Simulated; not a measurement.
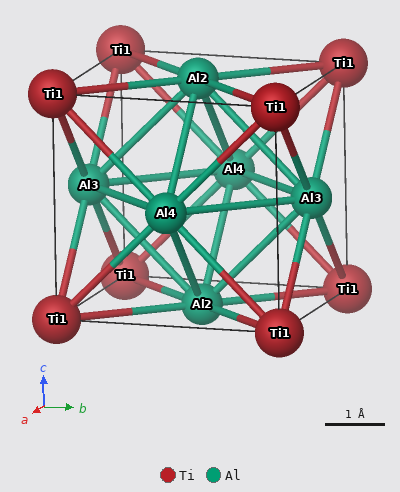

Figure 1. The structure as given in the input (ball-and-stick view of the cell of the calculation, seen slightly off an axis; atoms are numbered from 1 in the order of the input). Near neighbours in the crystal (not all of them lie inside the picture): Ti has 12 Al at 2.71 to 2.88 Å; Al has 8 Al at 2.71 to 2.88 Å and 4 Ti at 2.71 to 2.88 Å.

## Mending a single-point calculation on TiAl3

System: TiAl3 (4 atoms in the cell).
Method of run A: DFT, PBEsol, plane waves, PAW.

The structure derives from a Materials Project entry. Text and figures count atoms from 1; the logs count them from 0 in places.

The input, run A:
```yaml
crystal:
  lattice:
    - [3.9483448104, 0.0, 0.0]
    - [0.0, 3.9483448104, 0.0]
    - [0.2369006886, 0.0, 3.9483448104]
  atoms:
    - { symbol: ti, position: [0.0, 0.0, 0.0] }
    - { symbol: Al, position: [0.5, 0.5, 0.0] }
    - { symbol: Al, position: [0.5, 0.0, 0.5] }
    - { symbol: Al, position: [0.0, 0.5, 0.5] }
basis:
  ecutwfc: 420
kpoints:
  mp_grid: { grid: [14, 14, 14] }
hamiltonian:
  xc: pbesol
scf:
  occupations: { method: gaussian, width: 0.1 }
  max_iter: 100
output:
  forces: true
  eigenvalues: true
  stress: true
```

Launched with:
```bash
dft run input.yaml --threads 1 --pin off --max-ram 2560MiB --backend cpu --events-out ev --progress --plain --runs-dir out
```

Hardware: 1 thread of Intel Xeon @ 2.50GHz (Skylake/Cascade Lake), 32 GiB of memory available, shared host.

Output (run A):
```
Error: YAML parse error: error: line 7 column 17: `ti` is not an element symbol (H … Og, case-exact)
 --> <input>:7:17
  |
5 |     - [0.2369006886, 0.0, 3.9483448104]
6 |   atoms:
7 |     - { symbol: ti, position: [0.0, 0.0, 0.0] }
  |                 ^ `ti` is not an element symbol (H … Og, case-exact)
8 |     - { symbol: Al, position: [0.5, 0.5, 0.0] }
9 |     - { symbol: Al, position: [0.5, 0.0, 0.5] }
  |
```

Question: What should be changed in this input?

Answer: The input was spoiled on purpose: an unknown element (`crystal.atoms[0].symbol`). The program refused the input: “YAML parse error: error: line 7 column 17: `ti` is not an element symbol (H … Og, case-exact) --> <input>:7:17 | 5 | - [0.2369006886, 0.0, 3.9483448104] 6 | atoms: 7 | - { symbol: ti, position: [0.0, 0.0, 0.0] } | ^ `ti` is not an element symbol (H … Og, case-exact) 8 | - { symbol: Al, position: [0.5, 0.5, 0.0] } 9 | …”

A run of the same system that converges differs from this input as follows (lines with − go, lines with + come):
```diff
-    - { symbol: ti, position: [0.0, 0.0, 0.0] }
+    - { symbol: Ti, position: [0.0, 0.0, 0.0] }
-  max_iter: 100
```

Output, shortened to warnings, some set-up lines, iterations and results (run B):
```
Basis set: ecut = 420 eV, 1213 PW (Γ), exchange–correlation on 54×54×54 points (8 copies of the dense FFT grid, shifted against one another)
Symmetry: 4 space group operations
k-points: 800 of 2744
Initial density: superposition of atomic densities (neutral atoms: chi_scale 0, normalization atom), corrected by the library's trained network
[...]
SCF iter   1: F=—  HF=-4049.000159 eV  |F-HF|=—  |Δ(HF+E_count)|=         —  Δρ=3.22e-3  dr2=6.62e-3  ethr=1.77e-3  ⟨swp⟩=5.4  Hψ=68965  notcnv=0
SCF iter   2: F=—  HF=-4048.998555 eV  |F-HF|=—  |Δ(HF+E_count)|=   1.60e-3  Δρ=1.75e-3  dr2=2.49e-3  ethr=3.15e-5  ⟨swp⟩=1.0  Hψ=18413  notcnv=0
SCF iter   3: F=—  HF=-4048.997884 eV  |F-HF|=—  |Δ(HF+E_count)|=   6.72e-4  Δρ=2.32e-4  dr2=5.89e-5  ethr=1.19e-5  ⟨swp⟩=2.5  Hψ=21096  notcnv=0
SCF iter   4: F=—  HF=-4048.997950 eV  |F-HF|=—  |Δ(HF+E_count)|=   6.67e-5  Δρ=3.90e-5  dr2=8.02e-7  ethr=2.81e-7  ⟨swp⟩=2.3  Hψ=16666  notcnv=0
SCF iter   5: F=-4048.997950 eV  HF=-4048.997950 eV  |F-HF|=2.17e-8  |Δ(HF+E_count)|=   9.90e-8  Δρ=7.96e-6  dr2=4.69e-8  ethr=3.82e-9  ⟨swp⟩=2.1  Hψ=15047  notcnv=0
SCF iter   6: F=-4048.997950 eV  HF=-4048.997950 eV  |F-HF|=3.72e-10  |Δ(HF+E_count)|=   1.21e-8  Δρ=1.44e-6  dr2=9.98e-10  ethr=2.23e-10  ⟨swp⟩=2.3  Hψ=37827  notcnv=0
SCF 1 converged in 6 iterations: F = -4048.997950 eV  dr2 = 9.98e-10
SCF converged after 6 iterations
Free energy (F): -4048.997950 eV
Harris-Foulkes:  -4048.997950 eV  (|F-HF|=3.72e-10)
Internal energy: -4048.985330 eV  (E = F + TS)
E sigma→0 (E₀):  -4048.991640 eV
Entropy (-TS):   -0.012620 eV (-3.155 meV/atom)
Fermi energy:    10.465819 eV
--- Per-component energies (eV) ---
  E_band       = -145.363309
  E_kinetic    = 346.276350
  E_local      = -1183.385000  (includes V_loc(G=0)·N_el)
  E_nonlocal   = 42.231104
  E_hartree    = 522.265925
  E_xc         = -217.021355
  E_vxc        = -211.728473  (∫ρ·V_xc dr)
  E_paw        = -2388.216878  (= ΣΔE_a)
  E_vpaw       = -183.289244  (= ΣTr[D̂ρ^β])
  E_aug_tail   = 0.000110  (compensation charges beyond the density's cutoff)
  E_ewald      = -1171.332386
  E_core_change = 0.196801  (= ΣΔE_core)
  E_smearing   = -0.012620  (= −TS)
  E_closure    = 0.000000  (closes the sum)
  Σ components = -4048.997950   (vs F -4048.997950, Δ=0.00e0)
--- Forces (eV/Å), atoms counted from 1 ---
  atom   1  Ti     0.00000000     0.00000000     0.00000000
  atom   2  Al     0.00000000     0.00000000    -0.00000000
  atom   3  Al     0.00000000     0.00000000     0.00000000
  atom   4  Al     0.00000000     0.00000000     0.00000000
  max |Σ_I F_I| component: 9.86e-31 eV/Å
--- Stress (GPa, compression-positive) ---
        0.632709      -0.000000      -5.023239
       -0.000000      -0.231751       0.000000
       -5.023239       0.000000       1.022457
  P = ⅓ Tr σ = 0.4745 GPa (4.745 kbar)
```

The two runs side by side:

| quantity | run A | run B |
| --- | --- | --- |
| outcome | refused | converged |
| free energy per atom (eV) | – | −1012.2495 |
| gap on the mesh (eV) | – | 0.00 |
| pressure (GPa) | – | 0.47 |
| volume per atom (Å³) | – | 15.39 |
| largest force (eV/Å) | – | 0.000 |
| SCF iterations | – | 6 |
| irreducible k-points | – | 800 |
| plane waves at Γ | – | 1213 |
